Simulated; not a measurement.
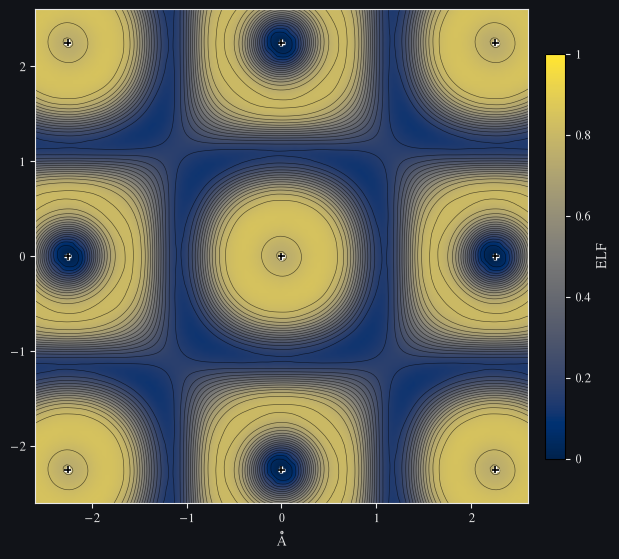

The ELF on a plane through atoms (crosses mark nuclei in the plane).

Method: DFT PBEsol, scalar-relativistic, plane waves, PAW.

Candidates:
A. HfN, a = 4.50 Å, b = 4.50 Å, c = 4.50 Å, α = 90.00°, β = 90.00°, γ = 90.00°. Space group Fm-3m; a cell that goes back to a database of computed crystals (as listed there, or changed since), not necessarily the ambient phase; computed without spin polarisation.
B. Rh, a = 3.85 Å, b = 3.85 Å, c = 3.85 Å, α = 90.00°, β = 90.00°, γ = 90.00°. Space group Fm-3m; changed on purpose from its base cell (volume × 1.06); computed pressure about −15 GPa in this cell; computed without spin polarisation.
C. TaN, a = 2.89 Å, b = 2.89 Å, c = 2.85 Å, α = 90.00°, β = 90.00°, γ = 120.00°. Space group P-6m2; computed pressure about 11 GPa in this cell.

Question: Which candidate gave the map?

Answer: Candidate A: HfN on the (010) plane of the conventional cell, which holds Hf and N. Hf–N (2.25 Å): the ELF peaks at about 0.80 in the valence shell of N, 0.6 Å from its nucleus, and drops to about 0.15 between the two atoms: no localised pair shows between them. Hf–Hf (3.18 Å): the ELF is about 0.15 at the midpoint (no shared electron pair shows on this line).

Wall times: PBEsol single point, 5.6 s; PBEsol cell relaxation (2 runs, 2 atoms), 22 s to 1.9 min each. They ran on one thread of AMD EPYC 7R43 (Zen 3) or Arm Neoverse V1. The times give a sense of scale, and aren't a controlled comparison. The hosts were shared with other jobs. The program was a development build.
